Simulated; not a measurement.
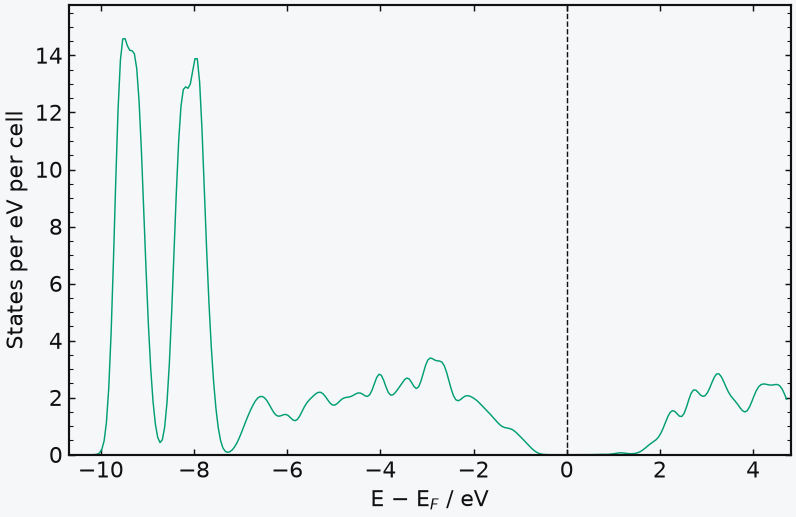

What does this figure show?

Density of states of ZnCdSeS, space group P3m1 (No. 156), 4 atoms in the cell, hydrostatic strain −4.8%. Level of theory: DFT, r2SCAN, plane waves, PAW, no spin polarisation, 12×12×4 k mesh. Energies are counted from the Fermi level, put mid-gap where there is a gap. The curve is built from the levels of the k mesh with Gaussians 0.3 eV wide, which also blur the band edges.

There is a gap; over the k points computed it is 1.46 eV (direct among those points). The upper group of valence states starts about 9.0 eV under the valence-band top (which lies at −0.7 eV on this axis), with a gap beneath it; it holds about 32 electrons a cell.

The cell is at 12 GPa in this functional.

Time and hardware: a run of the r2SCAN single point behind this (4 atoms in its input) needed 26 s of wall time on 4 threads of Arm Neoverse N1, with a peak memory of 0.7 GiB. The host was shared, so the time is rough. The program was a development build.
